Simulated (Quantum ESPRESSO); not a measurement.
# BiTeBr (P3m1) in Quantum ESPRESSO: notebook

One crystal, BiTeBr, is run at these levels: LDA; tasks: single point, equation of state.

Program: Quantum ESPRESSO 7.5. These are calculated values, not measurements. Logs are shortened: lines on timing, memory, paths and dates and some standing lists are left out, and cuts for length are marked.

**1. The structure**

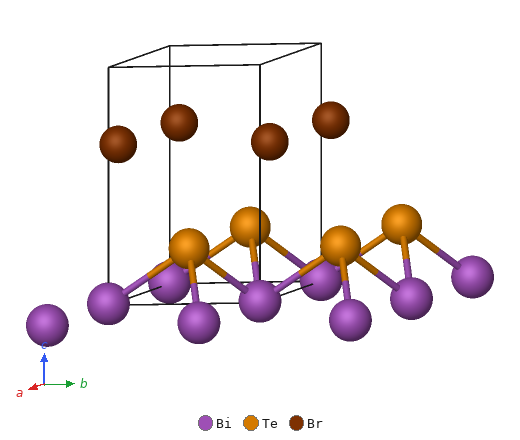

The structure, seen slightly off an axis (bismuth purple, tellurium orange, bromine brown).

The cell is a database's computed one.

**2. Single point, LDA, 34.31 Å³/atom**

Input file pw.in:

```
&CONTROL
  calculation = 'scf'
  prefix = 'pwscf'
  outdir = './tmp'
  pseudo_dir = './pseudo'
  tstress = .true.
  disk_io = 'nowf'
/
&SYSTEM
  ibrav = 0
  nat = 3
  ntyp = 3
  ecutwfc = 80
  nbnd = 27
  occupations = 'smearing'
  smearing = 'fd'
  degauss = 0.00367493
/
&ELECTRONS
  conv_thr = 6d-10
  electron_maxstep = 120
  mixing_beta = 0.5
/
ATOMIC_SPECIES
Bi   208.9804 Bi.upf
Te   127.6000 Te.upf
Br    79.9040 Br.upf
CELL_PARAMETERS angstrom
   4.2216489313    0.0000000000    0.0000000000
  -2.1108244656    3.6560552204    0.0000000000
   0.0000000000    0.0000000000    6.6688000776
ATOMIC_POSITIONS crystal
Bi     0.0000000000    0.0000000000    0.0061479500
Te     0.3333333333    0.6666666667    0.2609319900
Br     0.6666666667    0.3333333333    0.7329200600
K_POINTS automatic
7 7 4 0 0 0
```

Potentials or basis: PseudoDojo 0.4.1 SR LDA standard.

Command:

```console
OMP_NUM_THREADS=1 mpirun -n 2 pw.x -nk 2 -in pw.in > pw.out
```

pw.out:

```text
This program is part of the open-source Quantum ESPRESSO suite
     for quantum simulation of materials; please cite
         "P. Giannozzi et al., J. Phys.:Condens. Matter 21 395502 (2009);
         "P. Giannozzi et al., J. Phys.:Condens. Matter 29 465901 (2017);
         "P. Giannozzi et al., J. Chem. Phys. 152 154105 (2020);
     in publications or presentations arising from this work. More details at

     Message from routine setup:
     using ibrav=0 with symmetry is DISCOURAGED, use correct ibrav instead

     K-points division:     npool     =       2
     Subspace diagonalization in iterative solution of the eigenvalue problem:
     a serial algorithm will be used

     G-vector sticks info
     --------------------
     sticks:   dense  smooth     PW     G-vecs:    dense   smooth      PW
     Sum        1393    1393    385                67175    67175    9975

     Using Slab Decomposition

     bravais-lattice index     =            0
     lattice parameter (alat)  =       7.9778  a.u.
     unit-cell volume          =     694.6070 (a.u.)^3
     number of atoms/cell      =            3
     number of atomic types    =            3
     number of electrons       =        38.00
     number of Kohn-Sham states=           27
     kinetic-energy cutoff     =      80.0000  Ry
     charge density cutoff     =     320.0000  Ry
     scf convergence threshold =      6.0E-10
     mixing beta               =       0.5000
     number of iterations used =            8  plain     mixing
     Exchange-correlation= SLA  PW   NOGX NOGC
                           (   1   4   0   0   0   0   0)

     celldm(1)=   7.977760  celldm(2)=   0.000000  celldm(3)=   0.000000
     celldm(4)=   0.000000  celldm(5)=   0.000000  celldm(6)=   0.000000

     crystal axes: (cart. coord. in units of alat)
               a(1) = (   1.000000   0.000000   0.000000 )
               a(2) = (  -0.500000   0.866025   0.000000 )
               a(3) = (   0.000000   0.000000   1.579667 )

     reciprocal axes: (cart. coord. in units 2 pi/alat)
               b(1) = (  1.000000  0.577350 -0.000000 )
               b(2) = (  0.000000  1.154701  0.000000 )
               b(3) = (  0.000000 -0.000000  0.633045 )

     PseudoPot. # 1 for Bi read from file:
     Bi.upf
     Pseudo is Norm-conserving + core correction, Zval = 15.0
     Generated using ONCVPSP code by D. R. Hamann
     Using radial grid of 1454 points,  6 beta functions with:
                l(1) =   0
                l(2) =   0
                l(3) =   1
                l(4) =   1
                l(5) =   2
                l(6) =   2

     PseudoPot. # 2 for Te read from file:
     Te.upf
     Pseudo is Norm-conserving + core correction, Zval = 16.0
     Generated using ONCVPSP code by D. R. Hamann
     Using radial grid of 1278 points,  6 beta functions with:
                l(1) =   0
                l(2) =   0
                l(3) =   1
                l(4) =   1
                l(5) =   2
                l(6) =   2

     PseudoPot. # 3 for Br read from file:
     Br.upf
     Pseudo is Norm-conserving + core correction, Zval =  7.0
     Generated using ONCVPSP code by D. R. Hamann
     Using radial grid of 1084 points,  6 beta functions with:
                l(1) =   0
                l(2) =   0
                l(3) =   1
                l(4) =   1
                l(5) =   2
                l(6) =   2

     atomic species   valence    mass     pseudopotential
     Bi               15.00   208.98040     Bi( 1.00)
     Te               16.00   127.60000     Te( 1.00)
     Br                7.00    79.90400     Br( 1.00)

      6 Sym. Ops. (no inversion) found

   Cartesian axes

     site n.     atom                  positions (alat units)
         1        Bi     tau(   1) = (   0.0000000   0.0000000   0.0097117  )
         2        Te     tau(   2) = (  -0.0000000   0.5773503   0.4121857  )
         3        Br     tau(   3) = (   0.5000000   0.2886751   1.1577697  )

     number of k points=    28  Fermi-Dirac smearing, width (Ry)=  0.0037
                       cart. coord. in units 2pi/alat
        k(    1) = (   0.0000000   0.0000000   0.0000000), wk =   0.0102041
        k(    2) = (   0.0000000   0.0000000   0.1582612), wk =   0.0204082
        k(    3) = (   0.0000000   0.0000000  -0.3165224), wk =   0.0102041
        k(    4) = (   0.0000000   0.1649572   0.0000000), wk =   0.0612245
        k(    5) = (   0.0000000   0.1649572   0.1582612), wk =   0.0612245
        k(    6) = (   0.0000000   0.1649572  -0.3165224), wk =   0.0612245
[... 20 lines left out ...]
        k(   27) = (   0.0000000  -0.4948717   0.1582612), wk =   0.0612245
        k(   28) = (  -0.1428571  -0.4123930   0.1582612), wk =   0.1224490

     Dense  grid:    67175 G-vectors     FFT dimensions: (  45,  45,  72)

     Initial potential from superposition of free atoms

     starting charge      37.9991, renormalised to      38.0000
     Starting wfcs are   22 randomized atomic wfcs +    5 random wfcs

     Self-consistent Calculation

     iteration #  1     ecut=    80.00 Ry     beta= 0.50
     Davidson diagonalization with overlap
     ethr =  1.00E-02,  avg # of iterations =  6.3

     Threshold (ethr) on eigenvalues was too large:
     Diagonalizing with lowered threshold

     Davidson diagonalization with overlap
     ethr =  2.09E-04,  avg # of iterations =  3.9

     total energy              =    -404.74287143 Ry
     estimated scf accuracy    <       0.07660679 Ry
[... 50 lines left out ...]
     iteration #  9     ecut=    80.00 Ry     beta= 0.50
     Davidson diagonalization with overlap
     ethr =  1.38E-11,  avg # of iterations =  2.1

     End of self-consistent calculation

          k = 0.0000 0.0000 0.0000 (  8387 PWs)   bands (ev):

   -29.6478 -29.6478 -29.6274 -29.6274 -29.6177 -16.1853 -16.1853 -16.1639
   -16.1605 -16.1605  -8.4271  -5.9577  -2.1287   4.2640   4.3557   4.3557
     5.4544   5.6500   5.6500   7.8170   8.7325   8.7325  12.5855  13.4558
    14.0803  14.1569  14.1569
[... 157 lines left out ...]
   -29.6470 -29.6463 -29.6279 -29.6277 -29.6165 -16.1945 -16.1830 -16.1635
   -16.1589 -16.1500  -7.9198  -4.5296  -3.6438   2.0857   2.3204   2.8152
     4.9035   5.2940   5.8111   8.5890   9.4490   9.8397  12.9248  13.5054
    13.8961  14.6262  15.7964

          k = 0.0000-0.1650 0.1583 (  8413 PWs)   bands (ev):

   -29.6478 -29.6474 -29.6275 -29.6274 -29.6175 -16.1883 -16.1820 -16.1630
   -16.1611 -16.1602  -8.3298  -5.8813  -2.1337   3.3470   3.9364   4.1028
     5.1629   5.6174   6.1932   7.9481   8.8389   9.0560  12.1879  13.3686
    13.9354  14.3186  14.4118

          k = 0.0000-0.3299 0.1583 (  8391 PWs)   bands (ev):

   -29.6477 -29.6466 -29.6278 -29.6274 -29.6170 -16.1962 -16.1762 -16.1670
   -16.1579 -16.1550  -8.1422  -5.4758  -2.5720   2.3425   3.3071   3.6924
     5.1901   5.3375   5.8386   8.1334   9.3184   9.4504  11.4511  13.9183
    14.5325  15.3035  15.5527

          k = 0.0000-0.4949 0.1583 (  8390 PWs)   bands (ev):

   -29.6477 -29.6459 -29.6280 -29.6275 -29.6166 -16.2032 -16.1738 -16.1698
   -16.1537 -16.1499  -7.9819  -4.9449  -3.2181   1.8585   3.1231   3.4188
     4.8803   5.1330   5.2974   8.4700   9.4964   9.5757  11.2374  14.4175
    15.1859  15.7242  16.4758

          k =-0.1429-0.4124 0.1583 (  8395 PWs)   bands (ev):

   -29.6475 -29.6462 -29.6279 -29.6275 -29.6167 -16.1978 -16.1774 -16.1670
   -16.1580 -16.1507  -8.0203  -5.0958  -3.0219   2.1039   3.0320   3.3633
     4.5013   5.1671   5.8412   8.6149   9.5326   9.7450  11.6148  13.5573
    14.7121  15.2905  15.7037

     the Fermi energy is     6.8679 ev

!    total energy              =    -404.76804923 Ry
     estimated scf accuracy    <          5.6E-10 Ry
     smearing contrib. (-TS)   =      -0.00000002 Ry
     internal energy E=F+TS    =    -404.76804921 Ry

     The total energy is F=E-TS. E is the sum of the following terms:
     one-electron contribution =    -200.89512506 Ry
     hartree contribution      =     115.44854516 Ry
     xc contribution           =    -101.65941868 Ry
     ewald contribution        =    -217.66205063 Ry

     convergence has been achieved in   9 iterations

     Computing stress (Cartesian axis) and pressure

          total   stress  (Ry/bohr**3)                   (kbar)     P=        3.79
   0.00003003  -0.00000000   0.00000000            4.42       -0.00        0.00
  -0.00000000   0.00003003   0.00000000           -0.00        4.42        0.00
   0.00000000   0.00000000   0.00001730            0.00        0.00        2.54

=------------------------------------------------------------------------------=
   JOB DONE.
=------------------------------------------------------------------------------=
```

It took 2 min on 2 MPI ranks of AMD EPYC, shared host; peak memory 0.3 GiB.

Results:

* Free energy: -5507.1499 eV
* Pressure: 0.4 GPa
* Band gap on the k mesh: 1.16 eV, direct

Caveat: spin-orbit coupling is left out, which as a rule narrows the gap of such compounds by several tenths of an eV; an odd mesh through Γ misses points on the zone boundary, where band edges often lie.

**3. Single point, LDA, 35.04 Å³/atom**

pw.in: that of step 2 with these lines changed.

```diff
@@ -28,5 +28,5 @@
 CELL_PARAMETERS angstrom
-   4.2216489313    0.0000000000    0.0000000000
-  -2.1108244656    3.6560552204    0.0000000000
-   0.0000000000    0.0000000000    6.6688000776
+   4.2513798329    0.0000000000    0.0000000000
+  -2.1256899164    3.6818029364    0.0000000000
+   0.0000000000    0.0000000000    6.7157650058
 ATOMIC_POSITIONS crystal
```

Potentials or basis: PseudoDojo 0.4.1 SR LDA standard.

Command:

```console
OMP_NUM_THREADS=1 mpirun -n 2 pw.x -nk 2 -in pw.in > pw.out
```

Run time: 2.2 min. Hardware: 2 MPI ranks of AMD EPYC, shared host; peak memory 0.32 GiB.

It converged, with:

| Item | Value |
| --- | --- |
| Free energy | -5507.1484 eV |
| Pressure | -0.6 GPa |
| Band gap on the k mesh | 1.16 eV, direct |

Caveat: spin-orbit coupling is left out, which as a rule narrows the gap of such compounds by several tenths of an eV; an odd mesh through Γ misses points on the zone boundary, where band edges often lie.

**4. Single point, LDA, 35.77 Å³/atom**

pw.in: that of step 3 with these lines changed.

```diff
@@ -28,5 +28,5 @@
 CELL_PARAMETERS angstrom
-   4.2513798329    0.0000000000    0.0000000000
-  -2.1256899164    3.6818029364    0.0000000000
-   0.0000000000    0.0000000000    6.7157650058
+   4.2807006204    0.0000000000    0.0000000000
+  -2.1403503102    3.7071954832    0.0000000000
+   0.0000000000    0.0000000000    6.7620820901
 ATOMIC_POSITIONS crystal
```

Command:

```console
OMP_NUM_THREADS=1 mpirun -n 2 pw.x -nk 2 -in pw.in > pw.out
```

Run time: 2.7 min. Hardware: 2 MPI ranks of AMD EPYC, shared host; peak memory 0.32 GiB.

It converged, with:

```
Free energy            : -5507.1345 eV
Pressure               : -1.4 GPa
Band gap on the k mesh : 1.15 eV, direct
```

Caveat: spin-orbit coupling is left out, which as a rule narrows the gap of such compounds by several tenths of an eV; an odd mesh through Γ misses points on the zone boundary, where band edges often lie.

**5. Single point, LDA, 36.50 Å³/atom**

pw.in: that of step 4 with these lines changed.

```diff
@@ -28,5 +28,5 @@
 CELL_PARAMETERS angstrom
-   4.2807006204    0.0000000000    0.0000000000
-  -2.1403503102    3.7071954832    0.0000000000
-   0.0000000000    0.0000000000    6.7620820901
+   4.3096251506    0.0000000000    0.0000000000
+  -2.1548125753    3.7322448612    0.0000000000
+   0.0000000000    0.0000000000    6.8077732200
 ATOMIC_POSITIONS crystal
```

Command:

```console
OMP_NUM_THREADS=1 mpirun -n 2 pw.x -nk 2 -in pw.in > pw.out
```

Wall time 2.4 min (2 MPI ranks of AMD EPYC, shared host); peak memory 0.32 GiB.

Results (log left out):

- Free energy: -5507.1095 eV
- Pressure: -2.2 GPa
- Band gap on the k mesh: 1.15 eV, direct

Caveat: spin-orbit coupling is left out, which as a rule narrows the gap of such compounds by several tenths of an eV; an odd mesh through Γ misses points on the zone boundary, where band edges often lie.

**6. Single point, LDA, 37.23 Å³/atom**

pw.in: that of step 5 with these lines changed.

```diff
@@ -28,5 +28,5 @@
 CELL_PARAMETERS angstrom
-   4.3096251506    0.0000000000    0.0000000000
-  -2.1548125753    3.7322448612    0.0000000000
-   0.0000000000    0.0000000000    6.8077732200
+   4.3381665463    0.0000000000    0.0000000000
+  -2.1690832731    3.7569624349    0.0000000000
+   0.0000000000    0.0000000000    6.8528591248
 ATOMIC_POSITIONS crystal
```

Potentials or basis: PseudoDojo 0.4.1 SR LDA standard.

Command:

```console
OMP_NUM_THREADS=1 mpirun -n 2 pw.x -nk 2 -in pw.in > pw.out
```

Run time: 2.5 min. Hardware: 2 MPI ranks of AMD EPYC, shared host; peak memory 0.32 GiB.

Results (log left out):

```yaml
Free_energy: -5507.0747 eV
Pressure: -2.9 GPa
Band_gap_on_the_k_mesh: 1.15 eV, direct
```

Caveat: spin-orbit coupling is left out, which as a rule narrows the gap of such compounds by several tenths of an eV; an odd mesh through Γ misses points on the zone boundary, where band edges often lie.

**7. Single point, LDA, 37.96 Å³/atom**

pw.in: that of step 6 with these lines changed.

```diff
@@ -28,5 +28,5 @@
 CELL_PARAMETERS angstrom
-   4.3381665463    0.0000000000    0.0000000000
-  -2.1690832731    3.7569624349    0.0000000000
-   0.0000000000    0.0000000000    6.8528591248
+   4.3663372483    0.0000000000    0.0000000000
+  -2.1831686241    3.7813589785    0.0000000000
+   0.0000000000    0.0000000000    6.8973594569
 ATOMIC_POSITIONS crystal
```

Command:

```console
OMP_NUM_THREADS=1 mpirun -n 2 pw.x -nk 2 -in pw.in > pw.out
```

Wall time 2.2 min (2 MPI ranks of AMD EPYC, shared host); peak memory 0.32 GiB.

Results (log left out):

```
Free energy            : -5507.0311 eV
Pressure               : -3.5 GPa
Band gap on the k mesh : 1.14 eV, direct
```

Caveat: spin-orbit coupling is left out, which as a rule narrows the gap of such compounds by several tenths of an eV; an odd mesh through Γ misses points on the zone boundary, where band edges often lie.

**8. Single point, LDA, 38.69 Å³/atom**

pw.in: that of step 7 with these lines changed.

```diff
@@ -28,5 +28,5 @@
 CELL_PARAMETERS angstrom
-   4.3663372483    0.0000000000    0.0000000000
-  -2.1831686241    3.7813589785    0.0000000000
-   0.0000000000    0.0000000000    6.8973594569
+   4.3941490634    0.0000000000    0.0000000000
+  -2.1970745317    3.8054447169    0.0000000000
+   0.0000000000    0.0000000000    6.9412928673
 ATOMIC_POSITIONS crystal
```

Command:

```console
OMP_NUM_THREADS=1 mpirun -n 2 pw.x -nk 2 -in pw.in > pw.out
```

Wall time 2.3 min (2 MPI ranks of AMD EPYC, shared host); peak memory 0.34 GiB.

Results (log left out):

| Quantity | Value |
| --- | --- |
| Free energy | -5506.9797 eV |
| Pressure | -4.0 GPa |
| Band gap on the k mesh | 1.14 eV, direct |

Caveat: spin-orbit coupling is left out, which as a rule narrows the gap of such compounds by several tenths of an eV; an odd mesh through Γ misses points on the zone boundary, where band edges often lie.

**9. Equation of state, LDA**

Potentials or basis: PseudoDojo 0.4.1 SR LDA standard.

No new run: the results of the series are fitted here.

Results:

```yaml
Equilibrium_volume: 34.59 Å³/atom
Bulk_modulus_at_fixed_shape_and_positions: 46 GPa
Pressure_derivative_of_the_bulk_modulus: 4.6
```

Energy against volume, from the lowest point:
```csv
volume (Å³/atom),energy (meV/atom)
34.310,0.00
35.040,0.48
35.770,5.12
36.500,13.45
37.230,25.07
37.960,39.60
38.690,56.73
```

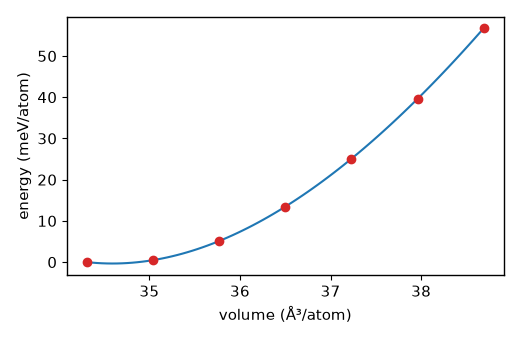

The points and the Birch-Murnaghan fit.

Caveat: the cell was scaled at fixed shape and fractional positions, which overstates the stiffness of a crystal with free parameters, most of all of layers and chains; spin-orbit coupling is left out, which moves the levels of the heavy elements.
